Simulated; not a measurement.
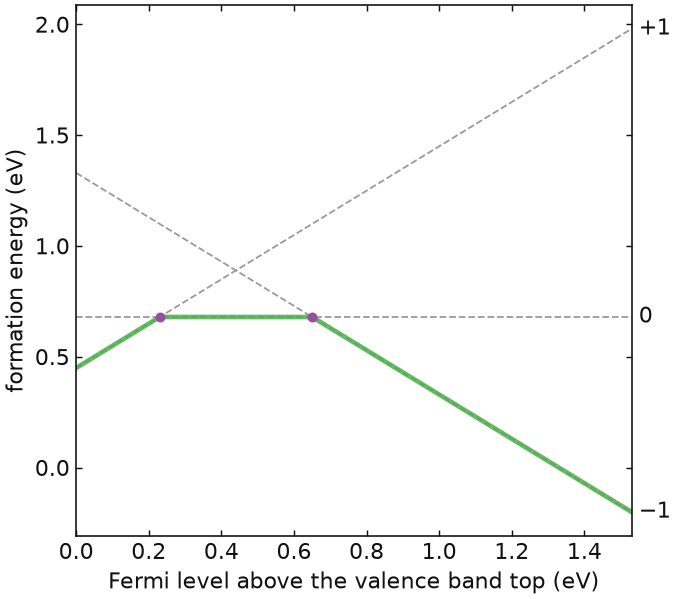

Method: charge states of a point defect in a periodic supercell, each relaxed, energies over the elements' standard states with the Fermi level at the host's valence band top, point-charge and potential alignment terms added, no band filling term, levels over that top; plane waves with PAW datasets; energies extrapolated to zero smearing. Level: PBE, allowed.

host atoms in supercell 27; wave cutoff 420 eV; k mesh 2×2×2; occupations Gaussian; smearing width 0.01 eV; k shift (0.5, 0.5, 0.5) (mesh steps); start displacement 0.05 Å; defect kind substitution; removed element Sn; added element Ru; defect place (0, 0, 0) (fraction of the host cell vector); host gap 1.53 eV; static dielectric xx yy zz (16.68, 16.68, 3.66).

Cell as given: a = 3.703 Å, b = 3.703 Å, c = 6.828 Å, α = 90.00°, β = 90.00°, γ = 120.00°; 3 atoms.

**Figure.** Formation energy of each charge state against the Fermi level for substitution (removed Sn, added Ru) in SnS₂. The thick line follows the lowest charge state; the axis spans the host's computed gap.

The stable charge changes at 0.23 eV (+1/0) and 0.65 eV (0/−1) above the valence band top. Of the charges run, the lowest is +1 at the valence band top, −1 at mid-gap and −1 at the conduction band bottom, 1.53 eV higher. With the Fermi level at mid-gap the formation energy is 0.6 eV against the elements' standard states.

Note: a crossing between the sampled k points may be missed; the gap is small or closes, and spin-orbit coupling could change it; charged cell in a neutralising background; coarse k mesh; fractional moment from partly filled bands; narrow smearing for a metal; potential alignment in doubt; random start near the defect, other minima possible; small supercell.

Wall-clock times with 27 atoms in the input: PBE single point, 3.7 s on 4 threads of Intel Xeon 6975P-C (Granite Rapids); PBE relaxation (3 runs), 6.1 to 17 min each on 4 threads of Intel Xeon at 2.5 GHz (Skylake/Cascade Lake). Launch command: `dft run input.yaml --threads 4 --pin off --max-ram 10240MiB --backend cpu --events-out ev --progress --plain --runs-dir out`. This isn't a like-for-like benchmark. The machines were shared, so the times are rough. The program was a development build.
